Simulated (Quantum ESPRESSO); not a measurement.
## Electronic-structure run, with input and output: TiTe$_{2}$ (part 2 of 2)

Continued. System: TiTe$_{2}$ (P-3m1, 3 atoms in the cell). Method: Kohn-Sham DFT of a periodic cell, PBEsol, PseudoDojo 0.4.1 SR PBE standard, no spin polarisation (Quantum ESPRESSO 7.5); cutoff 1142.88 eV, 8×8×4 k-mesh, fermi-dirac of 0.05 eV. The structure derives from an entry of the Crystallography Open Database.

Geometry of the input (Å; fractional positions):
```
3.7770  0.0000  0.0000
-1.8885  3.2710  0.0000
0.0000  0.0000  6.4980
Te 0.3333  0.6667  0.7372
Te 0.6667  0.3333  0.2628
Ti 0.0000  0.0000  0.0000
```

## What the program printed, continued
```
   -46.9920 -26.0140 -26.0119 -26.0108 -26.0052 -25.9941 -25.9922 -25.9906
   -25.9883 -25.9816 -25.9799 -23.2933 -23.2733 -23.2368  -1.3993  -0.2401
     5.9485   7.3208   8.0081   8.7571   9.7286   9.8173  10.5738  11.5662
    11.6361  13.3275  13.5576  16.1351  16.9156  17.2234  18.7109

          k = 0.0000 0.3236 0.1629 (  7052 PWs)   bands (ev):

   -46.9920 -26.0136 -26.0131 -26.0111 -26.0042 -25.9945 -25.9914 -25.9907
   -25.9890 -25.9812 -25.9799 -23.2933 -23.2734 -23.2368  -1.2484  -0.4747
     6.3185   7.4506   8.0679   8.8434   9.0805   9.5978  10.6823  11.5369
    11.6495  13.3367  13.5799  16.2308  16.7322  17.1610  18.6967

          k = 0.0000 0.3236-0.3257 (  7070 PWs)   bands (ev):

   -46.9920 -26.0124 -26.0122 -26.0119 -26.0048 -25.9939 -25.9916 -25.9911
   -25.9898 -25.9808 -25.9802 -23.2933 -23.2733 -23.2368  -0.9422  -0.8436
     6.7353   7.1844   8.1957   8.7156   8.9381   9.7978  10.6486  11.8012
    11.9663  12.6412  13.1455  15.7953  16.4656  17.9192  18.2305

          k = 0.0000 0.4853 0.0000 (  7028 PWs)   bands (ev):

   -46.9911 -26.0157 -26.0113 -26.0100 -26.0022 -25.9946 -25.9922 -25.9913
   -25.9874 -25.9799 -25.9780 -23.3106 -23.2766 -23.2298  -0.7473  -0.0522
     6.0130   6.8257   7.0327   8.6983   8.7667   9.3582  10.4479  11.5557
    11.7984  13.1320  13.7164  15.8784  16.0393  16.4991  18.0034

          k = 0.0000 0.4853 0.1629 (  7034 PWs)   bands (ev):

   -46.9911 -26.0167 -26.0112 -26.0092 -26.0021 -25.9953 -25.9918 -25.9906
   -25.9882 -25.9793 -25.9780 -23.3106 -23.2766 -23.2298  -0.6069  -0.2255
     5.9678   6.5804   7.7784   8.3597   8.6422   9.4519  10.4833  11.5908
    11.6791  13.4646  13.8673  14.9051  16.0832  16.5380  17.9174

          k = 0.0000 0.4853-0.3257 (  7058 PWs)   bands (ev):

   -46.9911 -26.0163 -26.0094 -26.0090 -26.0038 -25.9951 -25.9926 -25.9903
   -25.9890 -25.9789 -25.9781 -23.3106 -23.2766 -23.2298  -0.4976  -0.3343
     5.9015   6.1648   8.0889   8.4830   9.0651   9.7459  10.3119  11.6458
    11.8601  13.0332  13.2401  15.0639  15.2889  16.4607  17.9430

          k = 0.0000-0.6471 0.0000 (  7032 PWs)   bands (ev):

   -46.9907 -26.0165 -26.0112 -26.0094 -26.0010 -25.9942 -25.9936 -25.9907
   -25.9869 -25.9792 -25.9771 -23.3178 -23.2779 -23.2268  -0.2879  -0.0997
     5.4164   6.6832   7.6631   7.9786   8.6438   9.2495  10.3981  11.5443
    11.8620  12.8103  13.7756  15.6891  15.9881  16.4369  17.6856

          k = 0.0000-0.6471 0.1629 (  7036 PWs)   bands (ev):

   -46.9907 -26.0173 -26.0098 -26.0088 -26.0020 -25.9950 -25.9931 -25.9903
   -25.9876 -25.9786 -25.9772 -23.3178 -23.2779 -23.2269  -0.2990  -0.0711
     5.3578   6.1965   7.8007   8.4755   8.7112   9.5333  10.3333  11.5437
    11.8545  13.2015  13.3839  14.7646  15.5938  16.9378  17.5645

          k = 0.0000-0.6471-0.3257 (  7028 PWs)   bands (ev):

   -46.9907 -26.0181 -26.0082 -26.0077 -26.0038 -25.9954 -25.9930 -25.9897
   -25.9886 -25.9781 -25.9773 -23.3178 -23.2779 -23.2269  -0.3074  -0.0451
     5.3467   5.8226   7.9795   8.3668   9.4143   9.7755  10.1011  11.5426
    11.8424  13.0286  13.9162  14.4736  14.9719  15.5605  17.8721

          k = 0.1401 0.2427 0.0000 (  7045 PWs)   bands (ev):

   -46.9923 -26.0139 -26.0124 -26.0096 -26.0069 -25.9936 -25.9927 -25.9898
   -25.9891 -25.9821 -25.9804 -23.2873 -23.2733 -23.2389  -1.5527  -0.3031
     5.7538   7.7171   8.5286   8.6814   9.4426  10.2389  10.7340  11.5582
    11.7900  12.9149  13.5352  17.3720  17.3760  17.7045  17.9481

          k = 0.1401 0.2427 0.1629 (  7058 PWs)   bands (ev):

   -46.9923 -26.0139 -26.0118 -26.0108 -26.0062 -25.9936 -25.9921 -25.9904
   -25.9895 -25.9818 -25.9805 -23.2873 -23.2733 -23.2389  -1.4092  -0.5360
     6.1897   7.7567   8.2909   8.7852   9.4065   9.7336  10.9117  11.5535
    11.9067  12.9853  13.1287  16.9041  17.3533  17.5512  17.9782

          k = 0.1401 0.2427-0.3257 (  7058 PWs)   bands (ev):

   -46.9923 -26.0130 -26.0128 -26.0110 -26.0057 -25.9933 -25.9912 -25.9911
   -25.9903 -25.9813 -25.9808 -23.2873 -23.2733 -23.2389  -1.0742  -0.9545
     6.9549   7.3271   8.4109   8.9370   8.9923   9.4047  10.9830  11.6250
    12.1920  12.6508  12.8829  17.0752  17.2955  17.6580  18.2425

          k = 0.1401 0.4044 0.0000 (  7045 PWs)   bands (ev):

   -46.9914 -26.0151 -26.0105 -26.0093 -26.0046 -25.9942 -25.9924 -25.9907
   -25.9883 -25.9803 -25.9787 -23.3027 -23.2785 -23.2319  -0.9804  -0.0878
     6.4930   6.7500   7.2733   8.4037   8.7937   9.3603  10.8370  11.6897
    11.7601  12.7583  13.6524  16.0633  16.9680  17.3903  17.8825

          k = 0.1401 0.4044 0.1629 (  7044 PWs)   bands (ev):

   -46.9914 -26.0152 -26.0111 -26.0092 -26.0040 -25.9947 -25.9915 -25.9909
   -25.9890 -25.9799 -25.9787 -23.3027 -23.2785 -23.2319  -0.8494  -0.2666
     6.3572   6.9550   7.6159   8.4099   8.7104   9.0643  10.9882  11.4216
    11.7870  12.8680  13.6523  15.8745  17.0087  17.2879  17.8580

          k = 0.1401 0.4044-0.3257 (  7052 PWs)   bands (ev):

   -46.9914 -26.0144 -26.0104 -26.0094 -26.0048 -25.9945 -25.9919 -25.9908
   -25.9898 -25.9794 -25.9788 -23.3027 -23.2785 -23.2319  -0.6035  -0.5426
     6.3708   6.6086   8.1818   8.4724   8.8758   8.9634  10.9056  11.4774
    11.9022  12.7051  13.0037  16.2654  16.3886  17.5700  17.9783

          k = 0.1401 0.5662 0.0000 (  7030 PWs)   bands (ev):

   -46.9907 -26.0156 -26.0105 -26.0086 -26.0027 -25.9942 -25.9928 -25.9912
   -25.9876 -25.9791 -25.9775 -23.3135 -23.2821 -23.2269  -0.3822  -0.0125
     5.7108   6.7793   7.4016   8.1560   8.3788   8.6141  10.9723  11.5783
    11.8318  12.8162  13.1527  15.5263  16.7762  16.9508  18.1093

          k = 0.1401 0.5662 0.1629 (  7044 PWs)   bands (ev):

   -46.9907 -26.0166 -26.0101 -26.0077 -26.0031 -25.9949 -25.9923 -25.9908
   -25.9884 -25.9786 -25.9774 -23.3135 -23.2821 -23.2269  -0.2866  -0.1103
     5.6992   6.3573   7.8623   8.2134   8.3456   8.7612  10.9644  11.4956
    11.7587  12.8540  13.5747  15.1801  16.6833  17.1118  17.3480

          k = 0.1401 0.5662-0.3257 (  7036 PWs)   bands (ev):

   -46.9907 -26.0169 -26.0090 -26.0067 -26.0047 -25.9948 -25.9928 -25.9900
   -25.9894 -25.9781 -25.9775 -23.3135 -23.2821 -23.2270  -0.2862  -0.0951
     5.6452   5.9992   7.9423   8.1317   8.9040   9.1149  10.6717  11.5575
    11.7664  12.7889  13.6922  15.1485  15.6100  16.7477  18.0637

          k = 0.2802 0.4853 0.0000 (  7026 PWs)   bands (ev):

   -46.9907 -26.0148 -26.0080 -26.0079 -26.0058 -25.9937 -25.9928 -25.9912
   -25.9886 -25.9790 -25.9779 -23.3076 -23.2879 -23.2270  -0.4440   0.0420
     6.2973   6.6856   7.2332   7.5932   8.1756   8.7602  11.1863  11.7004
    11.8606  12.3778  13.2063  14.8800  18.0643  18.1618  18.7373

          k = 0.2802 0.4853 0.1629 (  7043 PWs)   bands (ev):

   -46.9907 -26.0152 -26.0091 -26.0066 -26.0059 -25.9940 -25.9923 -25.9913
   -25.9891 -25.9786 -25.9777 -23.3076 -23.2879 -23.2270  -0.3770  -0.0287
     6.2273   6.3301   7.4984   7.9391   8.0912   8.8455  11.1310  11.5823
    11.7105  12.4946  13.4605  15.6270  16.4010  17.8855  18.6484

          k = 0.2802 0.4853-0.3257 (  7032 PWs)   bands (ev):

   -46.9907 -26.0156 -26.0091 -26.0071 -26.0052 -25.9942 -25.9923 -25.9905
   -25.9902 -25.9781 -25.9777 -23.3076 -23.2879 -23.2270  -0.2429  -0.1667
     6.1196   6.1898   7.6562   7.7852   8.6844   8.7030  11.1482  11.2747
    11.7136  12.7917  13.4649  16.1205  16.2134  17.6077  17.9011

          k = 0.2802 0.6471 0.0000 (  7012 PWs)   bands (ev):

   -46.9904 -26.0136 -26.0091 -26.0066 -26.0058 -25.9934 -25.9925 -25.9921
   -25.9886 -25.9785 -25.9777 -23.3077 -23.2937 -23.2250  -0.1014   0.0164
     5.9390   6.7542   7.0312   7.8201   8.1300   8.1805  11.3328  11.7206
    11.8202  12.4824  12.6789  14.4739  18.2393  18.5042  18.8208

          k = 0.2802 0.6471 0.1629 (  7018 PWs)   bands (ev):

   -46.9904 -26.0149 -26.0090 -26.0066 -26.0051 -25.9934 -25.9928 -25.9916
   -25.9891 -25.9781 -25.9775 -23.3077 -23.2937 -23.2250  -0.0913   0.0157
     5.9549   6.4543   6.9588   7.7914   8.2985   8.5195  11.2334  11.5562
    11.6790  12.6803  13.1760  15.2120  16.8189  17.3522  18.6708

          k = 0.2802 0.6471-0.3257 (  7028 PWs)   bands (ev):

   -46.9904 -26.0159 -26.0087 -26.0072 -26.0042 -25.9935 -25.9929 -25.9908
   -25.9898 -25.9776 -25.9773 -23.3077 -23.2937 -23.2251  -0.0805   0.0142
     5.9806   6.1984   7.1396   7.3797   8.5939   8.8478  11.0755  11.4846
    11.5488  13.0479  13.7176  15.5990  16.0656  17.2855  17.4891

          k = 0.0000 0.1618-0.1629 (  7056 PWs)   bands (ev):

   -46.9930 -26.0150 -26.0133 -26.0091 -26.0081 -25.9922 -25.9920 -25.9904
   -25.9898 -25.9831 -25.9818 -23.2760 -23.2701 -23.2439  -1.7256  -0.7270
     5.9243   8.2654   8.7223   9.3919   9.7830  10.3559  10.9014  11.7545
    11.8651  13.1285  13.2354  16.3497  17.2264  17.9326  18.5273

          k = 0.0000 0.3236-0.1629 (  7052 PWs)   bands (ev):

   -46.9920 -26.0134 -26.0113 -26.0103 -26.0064 -25.9933 -25.9922 -25.9917
   -25.9888 -25.9813 -25.9799 -23.2933 -23.2733 -23.2368  -1.2769  -0.4290
     6.2040   7.5238   7.6584   8.6542   9.9055   9.9082  10.5063  11.7950
    12.0326  12.6458  13.1112  15.5509  16.2566  18.0961  19.2544

          k = 0.0000 0.4853-0.1629 (  7034 PWs)   bands (ev):

   -46.9911 -26.0153 -26.0103 -26.0090 -26.0039 -25.9939 -25.9934 -25.9912
   -25.9879 -25.9795 -25.9780 -23.3106 -23.2766 -23.2298  -0.7015  -0.0971
     5.7951   6.4321   7.5015   8.5145   9.5053   9.6718  10.2471  11.5928
    12.0349  12.7264  13.2717  14.9347  15.4249  17.7938  18.2653

          k =-0.1401 0.4044-0.1629 (  7044 PWs)   bands (ev):

   -46.9914 -26.0143 -26.0106 -26.0084 -26.0058 -25.9939 -25.9925 -25.9914
   -25.9888 -25.9800 -25.9786 -23.3027 -23.2785 -23.2319  -0.8856  -0.2137
     6.2574   6.8056   7.5500   8.3465   8.9813   9.5552  10.7093  11.6447
    12.0129  12.4191  13.3009  15.7773  16.7326  17.3119  18.2729

          k =-0.1401 0.5662-0.1629 (  7044 PWs)   bands (ev):

   -46.9907 -26.0160 -26.0096 -26.0076 -26.0040 -25.9940 -25.9934 -25.9909
   -25.9882 -25.9787 -25.9774 -23.3135 -23.2821 -23.2269  -0.3789   0.0000
     5.5997   6.3141   7.6840   8.1558   8.7153   9.0186  10.7628  11.6196
    11.8776  12.6449  13.1822  15.4647  16.3739  17.0100  17.7352

     the Fermi energy is    10.3699 ev

!    total energy              =    -537.24249401 Ry
     estimated scf accuracy    <          4.8E-11 Ry
     smearing contrib. (-TS)   =      -0.00084778 Ry
     internal energy E=F+TS    =    -537.24164622 Ry

     The total energy is F=E-TS. E is the sum of the following terms:
     one-electron contribution =    -238.63309997 Ry
     hartree contribution      =     134.73178924 Ry
     xc contribution           =    -114.87499516 Ry
     ewald contribution        =    -318.46534032 Ry

     convergence has been achieved in  10 iterations

     Forces acting on atoms (cartesian axes, Ry/au):

     atom    1 type  1   force =     0.00000000    0.00000000    0.00457461
     atom    2 type  1   force =     0.00000000    0.00000000   -0.00457461
     atom    3 type  2   force =     0.00000000    0.00000000    0.00000000

     Total force =     0.006469     Total SCF correction =     0.000046

     Computing stress (Cartesian axis) and pressure

          total   stress  (Ry/bohr**3)                   (kbar)     P=      -21.16
  -0.00015470  -0.00000000  -0.00000000          -22.76       -0.00       -0.00
  -0.00000000  -0.00015470  -0.00000000           -0.00      -22.76       -0.00
   0.00000000   0.00000000  -0.00012206            0.00        0.00      -17.96

=------------------------------------------------------------------------------=
   JOB DONE.
=------------------------------------------------------------------------------=
```

## File pp_density.out
```
This program is part of the open-source Quantum ESPRESSO suite
     for quantum simulation of materials; please cite
         "P. Giannozzi et al., J. Phys.:Condens. Matter 21 395502 (2009);
         "P. Giannozzi et al., J. Phys.:Condens. Matter 29 465901 (2017);
         "P. Giannozzi et al., J. Chem. Phys. 152 154105 (2020);
          URL
     in publications or presentations arising from this work. More details at

     ./tmp/pwscf.save/

     IMPORTANT: XC functional enforced from input :
     Exchange-correlation= PBESOL
                           (   1   4  10   8   0   0   0)
     Any further DFT definition will be discarded
     Please, verify this is what you really want

     G-vector sticks info
     --------------------
     sticks:   dense  smooth     PW     G-vecs:    dense   smooth      PW
     Sum        1177    1177    337                56315    56315    8523

     Using Slab Decomposition

     Calling punch_plot, plot_num =   0
     Writing data to file  density.dat
     Reading data from file  density.dat

     Writing data to be plotted to file density.cube
     Plot Type: 3D                     Output format: Gaussian cube

=------------------------------------------------------------------------------=
   JOB DONE.
=------------------------------------------------------------------------------=
```

## File pp_potential.out
```
This program is part of the open-source Quantum ESPRESSO suite
     for quantum simulation of materials; please cite
         "P. Giannozzi et al., J. Phys.:Condens. Matter 21 395502 (2009);
         "P. Giannozzi et al., J. Phys.:Condens. Matter 29 465901 (2017);
         "P. Giannozzi et al., J. Chem. Phys. 152 154105 (2020);
          URL
     in publications or presentations arising from this work. More details at

     ./tmp/pwscf.save/

     IMPORTANT: XC functional enforced from input :
     Exchange-correlation= PBESOL
                           (   1   4  10   8   0   0   0)
     Any further DFT definition will be discarded
     Please, verify this is what you really want

     G-vector sticks info
     --------------------
     sticks:   dense  smooth     PW     G-vecs:    dense   smooth      PW
     Sum        1177    1177    337                56315    56315    8523

     Using Slab Decomposition

     Calling punch_plot, plot_num =  11
     Writing data to file  potential.dat
     Reading data from file  potential.dat

     Writing data to be plotted to file potential.cube
     Plot Type: 3D                     Output format: Gaussian cube

=------------------------------------------------------------------------------=
   JOB DONE.
=------------------------------------------------------------------------------=
```

## File pp_elf.out
```
This program is part of the open-source Quantum ESPRESSO suite
     for quantum simulation of materials; please cite
         "P. Giannozzi et al., J. Phys.:Condens. Matter 21 395502 (2009);
         "P. Giannozzi et al., J. Phys.:Condens. Matter 29 465901 (2017);
         "P. Giannozzi et al., J. Chem. Phys. 152 154105 (2020);
          URL
     in publications or presentations arising from this work. More details at

     ./tmp/pwscf.save/

     IMPORTANT: XC functional enforced from input :
     Exchange-correlation= PBESOL
                           (   1   4  10   8   0   0   0)
     Any further DFT definition will be discarded
     Please, verify this is what you really want

     G-vector sticks info
     --------------------
     sticks:   dense  smooth     PW     G-vecs:    dense   smooth      PW
     Sum        1177    1177    337                56315    56315    8523

     Using Slab Decomposition

     Calling punch_plot, plot_num =   8
     Message from routine do_elf_kin:
     elf/kin + US not fully implemented
     Writing data to file  elf.dat
     Reading data from file  elf.dat

     Writing data to be plotted to file elf.cube
     Plot Type: 3D                     Output format: Gaussian cube

=------------------------------------------------------------------------------=
   JOB DONE.
=------------------------------------------------------------------------------=
```

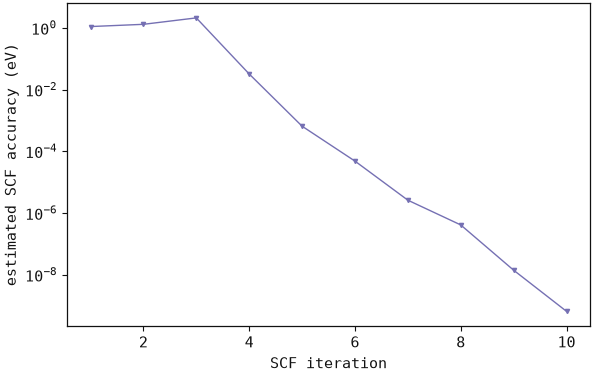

Fig. 1: Convergence of the self-consistent field: estimated SCF accuracy against the iteration. The field takes 10 iterations in all.

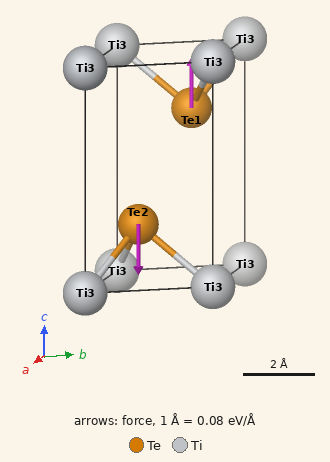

Fig. 2: Forces on the atoms as pink arrows (ball-and-stick view of the cell of the calculation, seen slightly off an axis; atoms are numbered from 1 in the order of the input). The largest act on Te1, Te2 (0.12 eV/Å). The geometry is not a stationary point of this energy.

The PBEsol band structure behind this (3 atoms in its input) took 7.6 min on 2 MPI ranks of Intel Xeon at 2.5 GHz (Skylake/Cascade Lake). The host was shared, so the time is rough.
